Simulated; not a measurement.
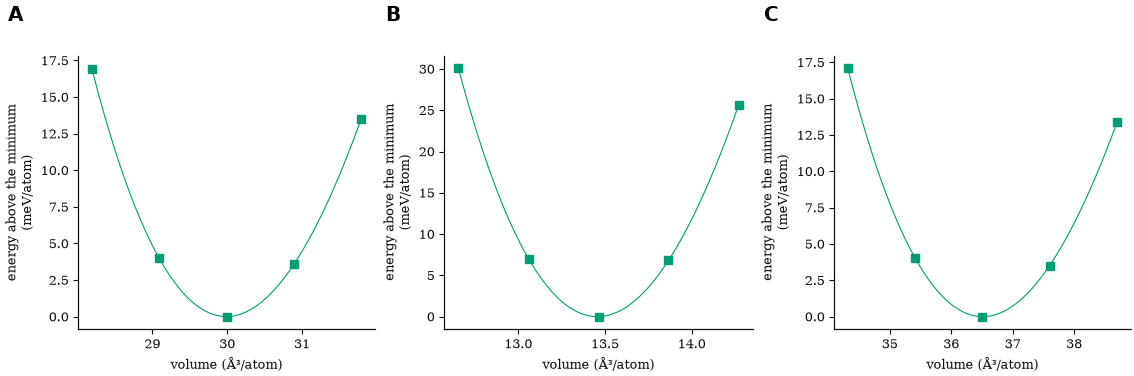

Each panel shows the energy above the minimum against volume for one of these solids: GaSb, F-43m (No. 216); InSb, F-43m (No. 216); V, Im-3m (No. 229).

How it was computed, with an electronic-structure code: third-order Birch-Murnaghan fit to density functional energies at scaled volumes of the given relaxed cell, shape and atoms relaxed at each volume (as far as symmetry leaves them free); energies count from the fitted minimum; plane waves with PAW datasets, Γ-centred k mesh. Level: PBE, no spin polarisation.

### Which panel belongs to which solid?

A is GaSb (energy above the minimum from 0.0 meV/atom to 16.9 meV/atom, V0 29.99 Å³/atom, B0 44.7 GPa); B is V (energy above the minimum from 0.0 meV/atom to 30.1 meV/atom, V0 13.46 Å³/atom, B0 183 GPa); C is InSb (energy above the minimum from 0.0 meV/atom to 17.1 meV/atom, V0 36.51 Å³/atom, B0 36.7 GPa).

For GaSb, limits of the calculation: a crossing between the sampled k points may be missed; the gap is small or closes, and spin-orbit coupling could change it.

For InSb, limits of the calculation: the gap is small or closes, and spin-orbit coupling could change it.

Wall-clock times, where recorded: PBE single point (12 runs), 2.7 to 11 s each on one thread; PBE cell relaxation (3 runs), 9.5 to 53 s each on 1 to 2 threads. They ran on various AMD EPYC, Arm Neoverse and Intel Xeon processors. The times give a sense of scale, and aren't a controlled comparison. The hosts were shared with other jobs. The program was a development build.
